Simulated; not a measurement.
Consider Ta₄C₃.

```xyz
28
Lattice="0.0000 -4.4026 0.0000 0.0000 0.0000 -4.4026 17.6104 0.0000 0.0000" Properties=species:S:1:pos:R:3 pbc="T T T"
Ta   13.2078    0.0000    0.0000
Ta    4.4026   -2.2013   -2.2013
Ta    8.8052    0.0000    0.0000
Ta    0.0000   -2.2013   -2.2013
Ta   15.4091    0.0000   -2.2013
Ta    6.6039   -2.2013    0.0000
Ta    2.2013    0.0000   -2.2013
Ta   11.0065   -2.2013    0.0000
Ta    6.6039    0.0000   -2.2013
Ta   15.4091   -2.2013    0.0000
Ta   11.0065    0.0000   -2.2013
Ta    2.2013   -2.2013    0.0000
Ta    0.0000    0.0000    0.0000
Ta    8.8052   -2.2013   -2.2013
Ta    4.4026    0.0000    0.0000
Ta   13.2078   -2.2013   -2.2013
C    15.4091    0.0000    0.0000
C     6.6039   -2.2013   -2.2013
C     2.2013    0.0000    0.0000
C    11.0065   -2.2013   -2.2013
C    13.2078    0.0000   -2.2013
C     4.4026   -2.2013    0.0000
C     8.8052    0.0000   -2.2013
C     0.0000   -2.2013    0.0000
C     4.4026    0.0000   -2.2013
C    13.2078   -2.2013    0.0000
C     0.0000    0.0000   -2.2013
C     8.8052   -2.2013    0.0000
```

Space group I4/mmm; a cell that goes back to a database of computed crystals (as listed there, or changed since), not necessarily the ambient phase; not relaxed (largest force 1.3 eV/Å).

These are results of DFT PBEsol, scalar-relativistic, plane waves, PAW, not measurements.

Question: What can the converged valence pseudo-density and electron localisation function tell about the bonding?

Answer: Ta–C (2.20 Å): ρ at the midpoint is about 0.59 e/Å³; the ELF peaks at about 0.75 in the valence shell of C, 0.7 Å from its nucleus, and is about 0.25 at the midpoint.
Ta–Ta (3.11 Å): ρ at the midpoint is about 0.25 e/Å³; the ELF is about 0.25 at the midpoint (no shared electron pair shows on this line).

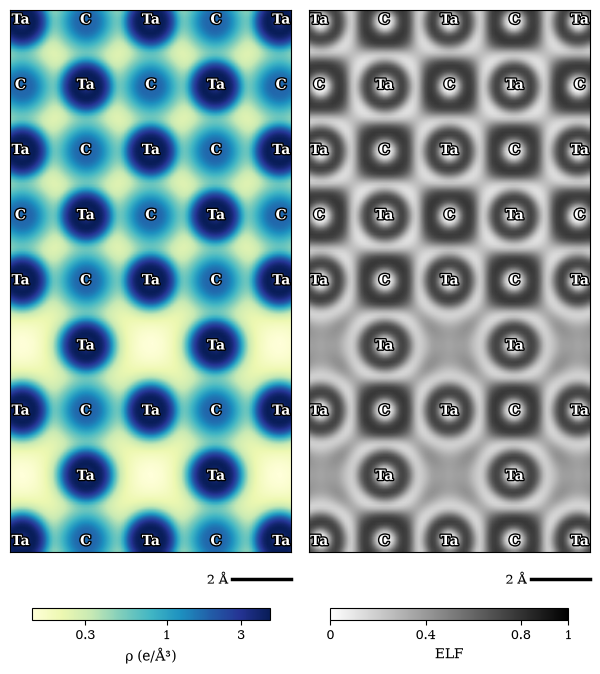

Computed valence pseudo-density and electron localisation function on the (100) plane of the conventional cell, in this order. 

Core electrons are frozen (PAW), and the valence fields are smoothed inside the atomic spheres.

Timing: the PBEsol single point behind this (14 atoms in its input) took 41 s of wall time on 2 threads of Intel Xeon Platinum 8488C (Sapphire Rapids), with a peak memory of 1.3 GiB. The command was `dft run input.yaml --threads 2 --pin off --max-ram 5120MiB --backend cpu --events-out ev --progress --plain --runs-dir out`. The host was shared, so the time is rough. The program was a development build.
